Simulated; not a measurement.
## What a change does: single-point calculation on HfN

System: HfN (F-43m, 2 atoms in the cell).
Method of run A: Kohn-Sham DFT of a periodic cell, HSE06 form with a typed share of exact exchange, built-in PAW, no spin polarisation.

The structure derives from a Materials Project entry. Text and figures count atoms from 1; the logs count them from 0 in places.

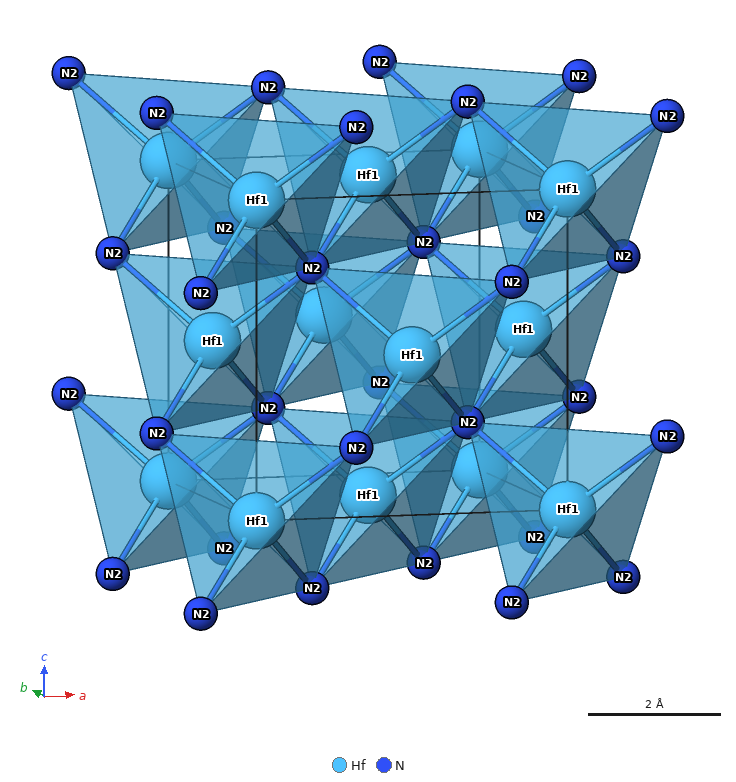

**Figure 1.** The input geometry (polyhedral view of the cell 4 times as large as that of the calculation, set on its symmetry axes, seen slightly off an axis; polyhedra are completed across the faces of the cell; atoms are numbered from 1 in the order of the input).

**The input, run A**
```yaml
crystal:
  lattice:
    - [0.0, 2.454822, 2.454822]
    - [2.454822, 0.0, 2.454822]
    - [2.454822, 2.454822, 0.0]
  atoms:
    - { symbol: Hf, position: [0.0, 0.0, 0.0] }
    - { symbol: "N", position: [0.25, 0.25, 0.25] }
hamiltonian:
  xc: { exchange: pbe, correlation: pbe, exx: { coeff: 0.5, omega: 0.2 } }
  pseudopotentials: { kind: paw }
kpoints:
  mp_grid: { grid: [5, 5, 5] }
scf:
  occupations: { method: fermi_dirac, width: 0.05 }
output:
  forces: true
  stress: true
  eigenvalues: true
```

Launched with:
```bash
dft run input.yaml --threads 2 --pin off --max-ram 5632MiB --backend cpu --events-out ev --progress --plain --runs-dir out
```

Hardware: 2 threads of Arm Neoverse V2, 24 GiB of memory available, shared host.

**Output, shortened to warnings, some set-up lines, iterations and results (run A)**
```
Warning: output.stress: scf.convergence.dr2_threshold = 1e-7 eV (the SCF's general default) is looser than the 2e-10 eV advised for a printed stress (1e-10 eV for each atom of the cell: 2). What an SCF threshold leaves in a stress goes as its square root, and in the free energy as the threshold itself, and one threshold admits the most on a small cell: of the crystals measured, under no hybrid …
Warning: output.stress: scf.exx.energy_threshold = 1e-6 eV is looser than the 2e-8 eV advised for a stress under a hybrid functional (1e-8 eV for each atom of the cell: 2). Every SCF of the exchange loop can meet its threshold on dr2 while the loop round them stops early: no threshold on dr2 bounds what that leaves in the stress. Set scf.exx.energy_threshold to 2e-8 eV or tighter. The threshold …
Basis set: ecut = 420 eV, 561 PW (Γ), exchange–correlation on 48×48×48 points (8 copies of the dense FFT grid, shifted against one another)
Symmetry: 24 space group operations
k-points: 10 of 125 (time reversal used)
Initial density: superposition of atomic densities (neutral atoms: chi_scale 0, normalization atom), corrected by the library's trained network
[...]
SCF iter   1: F=—  HF=-16108.141142 eV  |F-HF|=—  |Δ(HF+E_count)|=         —  Δρ=7.88e-3  dr2=1.72e-2  ethr=1.77e-3  ⟨swp⟩=5.6  Hψ=773  notcnv=0
SCF iter   2: F=—  HF=-16108.138498 eV  |F-HF|=—  |Δ(HF+E_count)|=   2.64e-3  Δρ=2.53e-3  dr2=1.28e-3  ethr=4.16e-6  ⟨swp⟩=3.0  Hψ=879  notcnv=0
SCF iter   3: F=—  HF=-16108.138662 eV  |F-HF|=—  |Δ(HF+E_count)|=   1.65e-4  Δρ=9.23e-4  dr2=1.57e-4  ethr=4.11e-6  ⟨swp⟩=3.0  Hψ=452  notcnv=0
SCF iter   4: F=—  HF=-16108.138687 eV  |F-HF|=—  |Δ(HF+E_count)|=   2.51e-5  Δρ=3.88e-4  dr2=2.02e-5  ethr=5.06e-7  ⟨swp⟩=3.7  Hψ=513  notcnv=0
SCF iter   5: F=—  HF=-16108.138708 eV  |F-HF|=—  |Δ(HF+E_count)|=   2.09e-5  Δρ=3.65e-5  dr2=2.39e-7  ethr=6.50e-8  ⟨swp⟩=3.0  Hψ=400  notcnv=0
[... 27 lines ...]
SCF iter   3: F=—  HF=-16108.790977 eV  |F-HF|=—  |Δ(HF+E_count)|=   8.82e-8  Δρ=1.05e-5  dr2=5.37e-8  ethr=2.70e-10  ⟨swp⟩=3.1  Hψ=414  notcnv=0  defer=1
SCF iter   4: F=—  HF=-16108.790977 eV  |F-HF|=—  |Δ(HF+E_count)|=   2.43e-8  Δρ=7.69e-6  dr2=3.06e-8  ethr=8.11e-11  ⟨swp⟩=3.1  Hψ=386  notcnv=0  defer=1
SCF iter   5: F=—  HF=-16108.790977 eV  |F-HF|=—  |Δ(HF+E_count)|=   2.90e-8  Δρ=5.52e-6  dr2=1.12e-8  ethr=5.64e-11  ⟨swp⟩=4.0  Hψ=499  notcnv=0  defer=1
SCF iter   6: F=-16108.790977 eV  HF=-16108.790977 eV  |F-HF|=2.22e-9  |Δ(HF+E_count)|=   1.32e-8  Δρ=2.63e-6  dr2=2.78e-9  ethr=2.20e-11  ⟨swp⟩=3.3  Hψ=483  notcnv=0  defer=1
SCF 5 converged in 6 iterations: F = -16108.790977 eV  dr2 = 2.78e-9
  Residual-converged pass: ⟨swp⟩=2.5  Hψ=360  notcnv=0  max |occ|·‖R‖ = 2.0e-6 eV (tolerance 2.0e-6 eV)  dr2=2.79e-9  dr2_onsite=6.91e-10  max |Δocc| = 3.0e-12
hybrid outer 4: dexx = +1.048e-6 eV, tail = 1.07e-7 eV, Δε = 1.03e-3 eV (about 3.29e-4 eV left of the loop's levels)
hybrid SCF converged: 4 outer / 24 inner (+8 warm-up), last move |dexx| = 1.05e-6 eV, tail = 1.07e-7 eV
Stability not checked: this state was not tested for a lower state beside it, because the functional holds exact exchange (a hybrid, or Hartree-Fock), whose exchange loop this test does not read (fock_operator; see scf.lower_state_search)
Free energy (F): -16108.790977 eV
Frozen-core exchange: fock
Harris-Foulkes:  -16108.790977 eV  (|F-HF|=2.22e-9)
Internal energy: -16108.767182 eV  (E = F + TS)
E sigma→0 (E₀):  -16108.779080 eV
Entropy (-TS):   -0.023795 eV (-11.898 meV/atom)
Fermi energy:    18.194932 eV
--- Per-component energies (eV) ---
  E_band       = -157.063741
  E_kinetic    = 546.629076
  E_local      = -5629.530273  (includes V_loc(G=0)·N_el)
  E_nonlocal   = -1229.614657
  E_hartree    = 2607.904674
  E_xc         = -208.948319
  E_vxc        = -198.016046  (∫ρ·V_xc dr)
  E_exx        = -258.589848  (= α·E_x^exact, valence–valence)
  E_paw        = -6919.797844  (= ΣΔE_a)
  E_vpaw       = 1654.840574  (= ΣTr[D̂ρ^β])
  E_aug_tail   = 0.000093  (compensation charges beyond the density's cutoff)
  E_ewald      = -5018.965392
  E_core_change = 2.145308  (= ΣΔE_core)
  E_smearing   = -0.023795  (= −TS)
  E_closure    = 0.000001  (closes the sum)
  Σ components = -16108.790977   (vs F -16108.790977, Δ=0.00e0)
--- Forces (eV/Å), atoms counted from 1 ---
  atom   1  Hf    -0.00000000     0.00000000    -0.00000000
  atom   2  N     -0.00000000     0.00000000    -0.00000000
  max |Σ_I F_I| component: 5.18e-16 eV/Å
--- Stress (GPa, compression-positive) ---
       -3.527034       0.000000      -0.000000
        0.000000      -3.527034       0.000000
       -0.000000       0.000000      -3.527034
  P = ⅓ Tr σ = -3.5270 GPa (-35.270 kbar)
```

For run B the input was changed thus:
```diff
-  xc: { exchange: pbe, correlation: pbe, exx: { coeff: 0.5, omega: 0.2 } }
+  xc: { exchange: pbe, correlation: pbe, exx: { coeff: 0.4, omega: 0.2 } }
```

What does this change do to the results?

The total energies belong to different methods, so their difference says nothing on which is more stable or more accurate. The pressure goes from −3.53 to −2.87 GPa. The SCF takes 23 iterations against 32.

**Output, shortened to warnings, some set-up lines, iterations and results (run B)**
```
Warning: output.stress: scf.convergence.dr2_threshold = 1e-7 eV (the SCF's general default) is looser than the 2e-10 eV advised for a printed stress (1e-10 eV for each atom of the cell: 2). What an SCF threshold leaves in a stress goes as its square root, and in the free energy as the threshold itself, and one threshold admits the most on a small cell: of the crystals measured, under no hybrid …
Warning: output.stress: scf.exx.energy_threshold = 1e-6 eV is looser than the 2e-8 eV advised for a stress under a hybrid functional (1e-8 eV for each atom of the cell: 2). Every SCF of the exchange loop can meet its threshold on dr2 while the loop round them stops early: no threshold on dr2 bounds what that leaves in the stress. Set scf.exx.energy_threshold to 2e-8 eV or tighter. The threshold …
Basis set: ecut = 420 eV, 561 PW (Γ), exchange–correlation on 48×48×48 points (8 copies of the dense FFT grid, shifted against one another)
Symmetry: 24 space group operations
k-points: 10 of 125 (time reversal used)
Initial density: superposition of atomic densities (neutral atoms: chi_scale 0, normalization atom), corrected by the library's trained network
[...]
SCF iter   1: F=—  HF=-16108.139323 eV  |F-HF|=—  |Δ(HF+E_count)|=         —  Δρ=7.71e-3  dr2=1.65e-2  ethr=1.77e-3  ⟨swp⟩=5.6  Hψ=767  notcnv=0
SCF iter   2: F=—  HF=-16108.137099 eV  |F-HF|=—  |Δ(HF+E_count)|=   2.22e-3  Δρ=2.51e-3  dr2=1.27e-3  ethr=4.15e-6  ⟨swp⟩=3.0  Hψ=848  notcnv=0
SCF iter   3: F=—  HF=-16108.137294 eV  |F-HF|=—  |Δ(HF+E_count)|=   1.94e-4  Δρ=8.23e-4  dr2=1.20e-4  ethr=4.08e-6  ⟨swp⟩=3.0  Hψ=444  notcnv=0
SCF iter   4: F=—  HF=-16108.137325 eV  |F-HF|=—  |Δ(HF+E_count)|=   3.12e-5  Δρ=3.45e-4  dr2=1.58e-5  ethr=3.87e-7  ⟨swp⟩=3.8  Hψ=518  notcnv=0
SCF iter   5: F=—  HF=-16108.137341 eV  |F-HF|=—  |Δ(HF+E_count)|=   1.61e-5  Δρ=3.98e-5  dr2=2.79e-7  ethr=5.08e-8  ⟨swp⟩=3.0  Hψ=469  notcnv=0
[... 17 lines ...]
SCF iter   2: F=—  HF=-16108.577516 eV  |F-HF|=—  |Δ(HF+E_count)|=   2.55e-7  Δρ=1.94e-5  dr2=1.40e-7  ethr=2.19e-10  ⟨swp⟩=4.1  Hψ=585  notcnv=0
SCF iter   3: F=—  HF=-16108.577517 eV  |F-HF|=—  |Δ(HF+E_count)|=   8.97e-8  Δρ=1.34e-5  dr2=7.28e-8  ethr=2.19e-10  ⟨swp⟩=2.8  Hψ=370  notcnv=0  defer=1
SCF iter   4: F=—  HF=-16108.577517 eV  |F-HF|=—  |Δ(HF+E_count)|=   5.86e-8  Δρ=8.60e-6  dr2=2.44e-8  ethr=1.67e-10  ⟨swp⟩=4.0  Hψ=431  notcnv=0
SCF iter   5: F=-16108.577517 eV  HF=-16108.577517 eV  |F-HF|=7.38e-9  |Δ(HF+E_count)|=   7.01e-9  Δρ=4.48e-6  dr2=7.66e-9  ethr=7.28e-11  ⟨swp⟩=3.2  Hψ=413  notcnv=0  defer=1
SCF 4 converged in 5 iterations: F = -16108.577517 eV  dr2 = 7.66e-9
  Residual-converged pass: ⟨swp⟩=3.0  Hψ=448  notcnv=0  max |occ|·‖R‖ = 2.3e-6 eV (tolerance 2.4e-6 eV)  dr2=7.67e-9  dr2_onsite=1.13e-9  max |Δocc| = 2.0e-11
hybrid outer 3: dexx = +1.088e-6 eV, tail = 5.95e-8 eV, Δε = 2.03e-3 eV (about 4.57e-4 eV left of the loop's levels)
hybrid SCF converged: 3 outer / 16 inner (+7 warm-up), last move |dexx| = 1.09e-6 eV, tail = 5.95e-8 eV
Stability not checked: this state was not tested for a lower state beside it, because the functional holds exact exchange (a hybrid, or Hartree-Fock), whose exchange loop this test does not read (fock_operator; see scf.lower_state_search)
Free energy (F): -16108.577517 eV
Frozen-core exchange: fock
Harris-Foulkes:  -16108.577517 eV  (|F-HF|=7.38e-9)
Internal energy: -16108.552944 eV  (E = F + TS)
E sigma→0 (E₀):  -16108.565230 eV
Entropy (-TS):   -0.024573 eV (-12.286 meV/atom)
Fermi energy:    18.163225 eV
--- Per-component energies (eV) ---
  E_band       = -124.390878
  E_kinetic    = 547.767259
  E_local      = -5632.912323  (includes V_loc(G=0)·N_el)
  E_nonlocal   = -1223.361703
  E_hartree    = 2609.758072
  E_xc         = -239.017131
  E_vxc        = -226.745234  (∫ρ·V_xc dr)
  E_exx        = -206.607517  (= α·E_x^exact, valence–valence)
  E_paw        = -6946.967754  (= ΣΔE_a)
  E_vpaw       = 1604.562739  (= ΣTr[D̂ρ^β])
  E_aug_tail   = 0.000093  (compensation charges beyond the density's cutoff)
  E_ewald      = -5018.965392
  E_core_change = 1.753446  (= ΣΔE_core)
  E_smearing   = -0.024573  (= −TS)
  E_closure    = 0.000006  (closes the sum)
  Σ components = -16108.577517   (vs F -16108.577517, Δ=0.00e0)
--- Forces (eV/Å), atoms counted from 1 ---
  atom   1  Hf    -0.00000000     0.00000000    -0.00000000
  atom   2  N     -0.00000000     0.00000000     0.00000000
  max |Σ_I F_I| component: 3.61e-16 eV/Å
--- Stress (GPa, compression-positive) ---
       -2.872232      -0.000000      -0.000000
        0.000000      -2.872232       0.000000
       -0.000000       0.000000      -2.872232
  P = ⅓ Tr σ = -2.8722 GPa (-28.722 kbar)
```

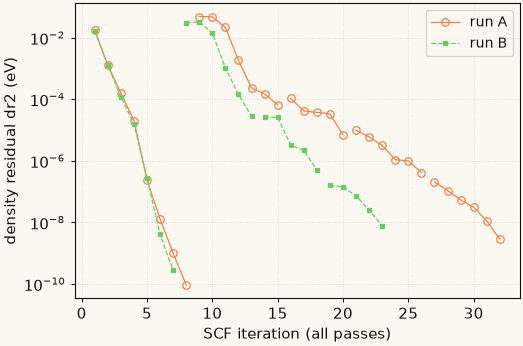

**Figure 2.** Convergence of the two runs: density residual dr2 against the SCF iteration. A break in a curve parts two SCF passes. Run A takes 32 iterations in all, and run B takes 23.

**The two runs side by side**

```tsv
quantity	run A	run B
outcome	converged	converged
free energy per atom (eV)	−8054.3955	−8054.2888
energy per atom, smearing taken to zero (eV)	−8054.3895	−8054.2826
gap on the mesh (eV)	0.00	0.00
pressure (GPa)	−3.53	−2.87
largest force (eV/Å)	0.000	0.000
SCF iterations	32	23
irreducible k-points	10	10
plane waves at Γ	561	561
wall time (shared host)	14 s	13 s
```

For both runs: Warnings: the exchange loop's threshold is looser than advised for the stress; the SCF threshold is looser than advised for the printed stress. Spin–orbit coupling is left out, which matters for Hf. The cell holds an odd number of electrons but the run has no spin polarisation.
